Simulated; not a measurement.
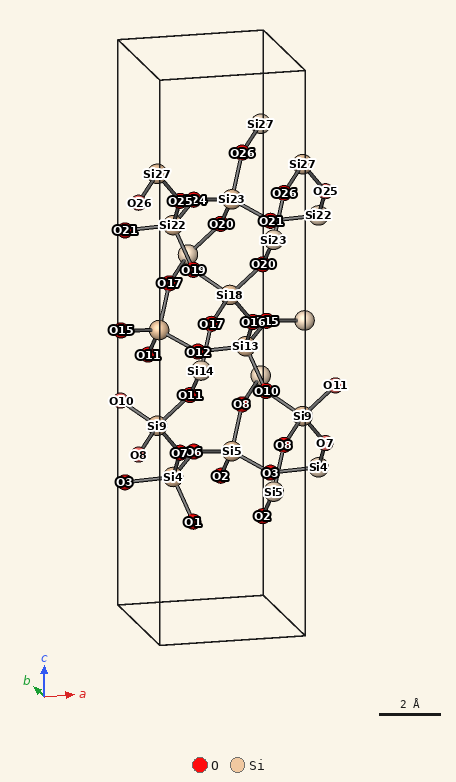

*The input geometry (ball-and-stick view of the cell of the calculation, with the vacuum cut short, seen slightly off an axis; neighbours outside the cell are drawn fainter; atoms are numbered from 1 in the order of the input). An atom can appear more than once, as a periodic image.*

Near neighbours in the periodic cell (some may lie outside the picture): O has 1 Si at 1.62 Å; O has 2 Si at 1.62 Å; Si has 4 O at 1.62 Å; Si has 2 O at 1.62 Å.

# SiO$_{2}$: geometry relaxation (part 1 of 4)

System: SiO$_{2}$ (slab, 27 atoms in the cell).
Method: DFT PBEsol, scalar-relativistic, plane waves, PAW, no spin polarisation.

The structure derives from an entry of the Crystallography Open Database. It belongs to a series of runs on one base structure; here: (1 1 0) slab, atoms relaxed. Figures and captions count atoms from 1; the log counts them from 0 in places.

**The input**
```yaml
crystal:
  lattice:
    - [4.9475710968, 0.0, 0.0]
    - [-0.0001015997, 5.4404978894, 0.0]
    - [0.0, 0.0, 27.2307547544]
  atoms:
    - { symbol: O, position: [0.3398084448, 0.3812055348, 0.2754238752] }
    - { symbol: O, position: [0.7210617297, 0.0479011984, 0.2945551439] }
    - { symbol: O, position: [0.939268166, 0.6187992047, 0.3174391613] }
    - { symbol: Si, position: [0.2351845651, 0.5000039941, 0.3265318715] }
    - { symbol: Si, position: [0.7351954077, 0.8333371147, 0.3358830264] }
    - { symbol: O, position: [0.4392681394, 0.7145465067, 0.3449720932] }
    - { symbol: O, position: [0.2210330133, 0.285464707, 0.367864201] }
    - { symbol: O, position: [0.8398223383, 0.9521083269, 0.3869940998] }
    - { symbol: Si, position: [0.0297415833, 0.166675876, 0.409882686] }
    - { symbol: O, position: [0.8397901258, 0.3812140259, 0.4327705946] }
    - { symbol: O, position: [0.2210434107, 0.0479096895, 0.4519018633] }
    - { symbol: O, position: [0.439249847, 0.6188076957, 0.4747858807] }
    - { symbol: Si, position: [0.7351662461, 0.5000124851, 0.4838785909] }
    - { symbol: Si, position: [0.2351770887, 0.8333456057, 0.4932297458] }
    - { symbol: O, position: [0.9392498203, 0.7145549978, 0.5023188125] }
    - { symbol: O, position: [0.7210146943, 0.285473198, 0.5252109204] }
    - { symbol: O, position: [0.3398040193, 0.9521168179, 0.5443408191] }
    - { symbol: Si, position: [0.5297232642, 0.1666843671, 0.5672294054] }
    - { symbol: O, position: [0.3397718068, 0.3812225169, 0.590117314] }
    - { symbol: O, position: [0.7210250916, 0.0479181805, 0.6092485826] }
    - { symbol: O, position: [0.939231528, 0.6188161868, 0.6321326001] }
    - { symbol: Si, position: [0.2351479271, 0.5000209762, 0.6412253102] }
    - { symbol: Si, position: [0.7351587697, 0.8333540968, 0.6505764652] }
    - { symbol: O, position: [0.4392315013, 0.7145634888, 0.6596655319] }
    - { symbol: O, position: [0.2209963752, 0.2854816891, 0.6825576398] }
    - { symbol: O, position: [0.8397857002, 0.952125309, 0.7016875385] }
    - { symbol: Si, position: [0.0297049452, 0.1666928581, 0.7245761248] }
basis:
  ecutwfc: 420
kpoints:
  mp_grid: { grid: [6, 5, 1] }
hamiltonian:
  xc: pbesol
scf:
  occupations: { method: gaussian, width: 0.05 }
output:
  forces: true
  eigenvalues: true
  write_density: true
  write_potential: true
  elf: true
  volumetric_format: npy
relax:
  adjacent_minimum: "off"
  f_tol: 0.02
  max_steps: 60
efield:
  axis: 3
  dipole_correction: true
  ramp_width: 0.04
```

Machine: 4 threads of Intel Xeon (Granite Rapids), 32 GiB of memory available, shared host.

Command:
```bash
dft run input.yaml --threads 4 --pin off --max-ram 10240MiB --backend cpu --events-out ev --progress --plain --runs-dir out
```

**Output**
```
Engine: dft, x86_64-unknown-linux-gnu
Pseudopotentials: kind: paw
Pseudopotential: O, paw, valence charge 6, recommended cutoff 420 eV (normal), O.paw
Pseudopotential: Si, paw, valence charge 4, recommended cutoff 420 eV (normal), Si.paw
Functional definition: PBEsol
  exchange = pbesol_x
  correlation = pbesol_c
Crystal: 27 atoms, lattice volume = 732.977 Å³
Basis set: ecut = 420 eV, 14301 PW (Γ), exchange–correlation on 72×80×384 points (8 copies of the dense FFT grid, shifted against one another)
Bands: 99, of which v1, the nominal top of the filled ones, is band 72 counted from 1 (71 counted from 0)
Symmetry: 1 space group operations
Space group: P1 (ITA 1), of the structure as read, at distance tolerance 9.0e-5 Å
k-points: 16 of 30 (time reversal used)
Non-local potential: O, projectors of the file, l = 0: 2, l = 1: 2, l = 2: 1
Non-local potential: Si, projectors of the file, l = 0: 2, l = 1: 2, l = 2: 2
PAW form: soft (Blöchl's): semilocal exchange-correlation on the pseudo side does not see the compensation charge
PAW frozen core: O, regenerated for the run's functional, and the local potential with it (the file was generated under x = pbe(κ = 0.804, μ = 0.2195149727645171), c = pbe(β = 0.06672455060314922))
PAW frozen core: Si, regenerated for the run's functional, and the local potential with it (the file was generated under x = pbe(κ = 0.804, μ = 0.2195149727645171), c = pbe(β = 0.06672455060314922))
PAW one-centre angular grid: O, 110 points (default); XC on 64 Gauss nodes
PAW one-centre angular grid: Si, 110 points (default); XC on 64 Gauss nodes
Initial density: superposition of atomic densities (neutral atoms: chi_scale 0, normalization atom), corrected by the library's trained network
Initial wavefunctions: pseudopotential atomic-orbital guess
Functional: x = pbesol(κ = 0.804, μ = 0.12345679012345678), c = pbesol(β = 0.046)
SCF iter   1: F=—  HF=-15708.769011 eV  |F-HF|=—  |Δ(HF+E_count)|=         —  Δρ=1.29e-2  dr2=1.06e0  ethr=1.77e-3  p=0.633 e·Å  D=1.56e-1 V/Å  ΔV_dip=-4.26 eV  dr2_dipole=2.22e-1  V_vac-E_F(+/−)=5.11/9.37 eV  ⟨swp⟩=7.7  Hψ=8301  notcnv=0  defer=255
efield: sawtooth ramp at fractional position 0.9800 (placed from the atoms, in the widest stretch of the axis that holds none; the zero of the levels goes with the place), width 0.0400; the density the first Hamiltonian is built on has a dipole p = 0.633 e·Å; the dipole correction subtracts the counter field D = 1.56e-1 V/Å, which shifts the + side's vacuum level by -4.26 eV against the − side's; the planar-averaged density in the ramp window peaks in size at 1.0e-5 e/Å³
preconditioner: auto → LDOS  [metal: Δε(μ)=0.023 eV  Ē_g=15.229 eV  σ=0.050 eV  W_gap=0.25  n_scr=122 (ndim 8)  ℏωp=16.5 eV  f_vac=0.504  D(μ)=9.22/eV (n_scr^D=44)  β→1.0]
SCF iter   2: F=—  HF=-15716.672504 eV  |F-HF|=—  |Δ(HF+E_count)|=    7.90e0  Δρ=3.91e-2  dr2=9.68e1  ethr=7.34e-4  p=-0.190 e·Å  D=-4.69e-2 V/Å  ΔV_dip=1.28 eV  dr2_dipole=7.60e1  V_vac-E_F(+/−)=8.06/6.79 eV  ⟨swp⟩=5.4  Hψ=3339  notcnv=0  defer=342  recentre
preconditioner: auto → Resta (q_TF=auto, 2.080 Å⁻¹)  ε∞=2.0  [insulator: Δε(μ)=2.520 eV  Ē_g=16.099 eV  σ=0.050 eV  W_gap=1.00  n_scr=122 (ndim 8)  ℏωp=16.5 eV  f_vac=0.501  D(μ)=0.00/eV (n_scr^D=0)  ε∞_Penn≈2.0  vacuum switching on, ρ_ref=1.9e-2 e/Å³  β→0.5]
SCF iter   3: F=—  HF=-15708.712479 eV  |F-HF|=—  |Δ(HF+E_count)|=    7.96e0  Δρ=8.36e-3  dr2=7.10e-1  ethr=7.34e-4  p=0.668 e·Å  D=1.65e-1 V/Å  ΔV_dip=-4.49 eV  dr2_dipole=2.45e-1  V_vac-E_F(+/−)=4.90/9.39 eV  ⟨swp⟩=3.9  Hψ=3019  notcnv=0  defer=354
SCF iter   4: F=—  HF=-15708.668539 eV  |F-HF|=—  |Δ(HF+E_count)|=   4.39e-2  Δρ=1.21e-2  dr2=1.81e0  ethr=4.93e-4  p=0.646 e·Å  D=1.59e-1 V/Å  ΔV_dip=-4.34 eV  dr2_dipole=1.46e-1  V_vac-E_F(+/−)=5.02/9.36 eV  ⟨swp⟩=2.1  Hψ=1844  notcnv=0  defer=348
SCF iter   5: F=—  HF=-15708.617909 eV  |F-HF|=—  |Δ(HF+E_count)|=   5.06e-2  Δρ=5.30e-3  dr2=3.98e-1  ethr=4.93e-4  p=0.660 e·Å  D=1.63e-1 V/Å  ΔV_dip=-4.44 eV  dr2_dipole=2.16e-1  V_vac-E_F(+/−)=4.97/9.41 eV  ⟨swp⟩=1.8  Hψ=1250  notcnv=0  defer=348
SCF iter   6: F=—  HF=-15708.535645 eV  |F-HF|=—  |Δ(HF+E_count)|=   8.23e-2  Δρ=2.88e-3  dr2=1.68e-1  ethr=2.77e-4  p=0.530 e·Å  D=1.31e-1 V/Å  ΔV_dip=-3.56 eV  dr2_dipole=1.00e-1  V_vac-E_F(+/−)=5.82/9.38 eV  ⟨swp⟩=2.3  Hψ=1750  notcnv=0  defer=345
SCF iter   7: F=—  HF=-15708.516841 eV  |F-HF|=—  |Δ(HF+E_count)|=   1.88e-2  Δρ=2.02e-3  dr2=1.07e-1  ethr=1.17e-4  p=0.496 e·Å  D=1.22e-1 V/Å  ΔV_dip=-3.34 eV  dr2_dipole=7.96e-2  V_vac-E_F(+/−)=6.04/9.37 eV  ⟨swp⟩=1.6  Hψ=1364  notcnv=0  defer=345
SCF iter   8: F=—  HF=-15708.702561 eV  |F-HF|=—  |Δ(HF+E_count)|=   1.86e-1  Δρ=2.82e-2  dr2=5.34e1  ethr=7.46e-5  p=0.391 e·Å  D=9.64e-2 V/Å  ΔV_dip=-2.63 eV  dr2_dipole=4.21e1  V_vac-E_F(+/−)=6.62/9.25 eV  ⟨swp⟩=2.8  Hψ=1907  notcnv=0  defer=345  recentre
SCF iter   9: F=—  HF=-15708.500007 eV  |F-HF|=—  |Δ(HF+E_count)|=   2.03e-1  Δρ=4.69e-3  dr2=1.54e0  ethr=7.46e-5  p=0.422 e·Å  D=1.04e-1 V/Å  ΔV_dip=-2.84 eV  dr2_dipole=1.21e0  V_vac-E_F(+/−)=6.49/9.33 eV  ⟨swp⟩=1.7  Hψ=1361  notcnv=0  defer=345
SCF iter  10: F=—  HF=-15708.493822 eV  |F-HF|=—  |Δ(HF+E_count)|=   6.18e-3  Δρ=1.66e-3  dr2=1.65e-1  ethr=7.46e-5  p=0.427 e·Å  D=1.05e-1 V/Å  ΔV_dip=-2.87 eV  dr2_dipole=1.30e-1  V_vac-E_F(+/−)=6.47/9.34 eV  ⟨swp⟩=1.0  Hψ=1239  notcnv=0  defer=345
SCF iter  11: F=—  HF=-15708.493185 eV  |F-HF|=—  |Δ(HF+E_count)|=   6.37e-4  Δρ=9.81e-4  dr2=6.03e-2  ethr=7.46e-5  p=0.429 e·Å  D=1.06e-1 V/Å  ΔV_dip=-2.88 eV  dr2_dipole=4.78e-2  V_vac-E_F(+/−)=6.46/9.34 eV  ⟨swp⟩=1.1  Hψ=1240  notcnv=0  defer=345
SCF iter  12: F=—  HF=-15708.492748 eV  |F-HF|=—  |Δ(HF+E_count)|=   4.37e-4  Δρ=1.96e-4  dr2=5.53e-4  ethr=4.19e-5  p=0.432 e·Å  D=1.07e-1 V/Å  ΔV_dip=-2.90 eV  dr2_dipole=2.87e-4  V_vac-E_F(+/−)=6.44/9.35 eV  ⟨swp⟩=1.0  Hψ=1239  notcnv=0  defer=345
SCF iter  13: F=—  HF=-15708.492972 eV  |F-HF|=—  |Δ(HF+E_count)|=   2.23e-4  Δρ=2.69e-4  dr2=4.75e-3  ethr=3.84e-7  p=0.433 e·Å  D=1.07e-1 V/Å  ΔV_dip=-2.91 eV  dr2_dipole=3.62e-3  V_vac-E_F(+/−)=6.44/9.35 eV  ⟨swp⟩=2.0  Hψ=2267  notcnv=0  defer=345
SCF iter  14: F=—  HF=-15708.492929 eV  |F-HF|=—  |Δ(HF+E_count)|=   4.25e-5  Δρ=1.57e-4  dr2=1.35e-3  ethr=3.84e-7  p=0.432 e·Å  D=1.07e-1 V/Å  ΔV_dip=-2.90 eV  dr2_dipole=1.00e-3  V_vac-E_F(+/−)=6.45/9.35 eV  ⟨swp⟩=1.0  Hψ=1239  notcnv=0  defer=345
SCF iter  15: F=—  HF=-15708.492931 eV  |F-HF|=—  |Δ(HF+E_count)|=   1.60e-6  Δρ=1.94e-4  dr2=1.14e-3  ethr=3.84e-7  p=0.432 e·Å  D=1.07e-1 V/Å  ΔV_dip=-2.90 eV  dr2_dipole=7.24e-4  V_vac-E_F(+/−)=6.45/9.35 eV  ⟨swp⟩=1.0  Hψ=1384  notcnv=0  defer=345
iter 16 did not close the SCF: its close was put off until two iterations running show no level that it waits for move by more than its bar (scf_convergence_deferred on its scf_iter line)
SCF iter  16: F=-15708.492910 eV  HF=-15708.492915 eV  |F-HF|=5.22e-6  |Δ(HF+E_count)|=   1.53e-5  Δρ=1.81e-5  dr2=4.50e-6  ethr=6.94e-9  p=0.432 e·Å  D=1.07e-1 V/Å  ΔV_dip=-2.90 eV  dr2_dipole=1.21e-6  V_vac-E_F(+/−)=6.44/9.35 eV  ⟨swp⟩=27.4  Hψ=18346  notcnv=0
SCF iter  17: F=—  HF=-15708.492915 eV  |F-HF|=—  |Δ(HF+E_count)|=   1.14e-7  Δρ=1.40e-5  dr2=1.20e-5  ethr=3.12e-9  p=0.432 e·Å  D=1.07e-1 V/Å  ΔV_dip=-2.90 eV  dr2_dipole=9.60e-6  V_vac-E_F(+/−)=6.44/9.35 eV  ⟨swp⟩=1.0  Hψ=1275  notcnv=0  recentre
SCF iter  18: F=-15708.492915 eV  HF=-15708.492915 eV  |F-HF|=6.71e-9  |Δ(HF+E_count)|=   1.18e-7  Δρ=2.75e-6  dr2=4.83e-8  ethr=3.12e-9  p=0.432 e·Å  D=1.07e-1 V/Å  ΔV_dip=-2.91 eV  dr2_dipole=1.37e-8  V_vac-E_F(+/−)=6.44/9.35 eV  ⟨swp⟩=11.1  Hψ=11926  notcnv=0
SCF 1 converged in 18 iterations: F = -15708.492915 eV  dr2 = 4.83e-8
  greatest PAW one-centre occupation: 0.881 electrons in one spin orbital (limit 2), on the O atom at site 0 (counted from 0), in its partial waves of l = 0
relax step   1: F+E_penalty+E_count = -15708.49291528 eV  Δ(F+E_penalty+E_count) = +0.000e0 eV  max|allowed force component| = 1.832e0 eV/Å  Δτ_max = 0.0000 Å  (18 SCF iters, dr2 threshold 1.00e-5 eV, accepted)
Initial density: handed on by an earlier stage of this run
Initial wavefunctions: those handed on with the density
iter 1 solved again at ethr=3.22e-4 eV; its pass at ethr=3.10e-3 eV (dr2=4.64e-1 eV) is discarded
```
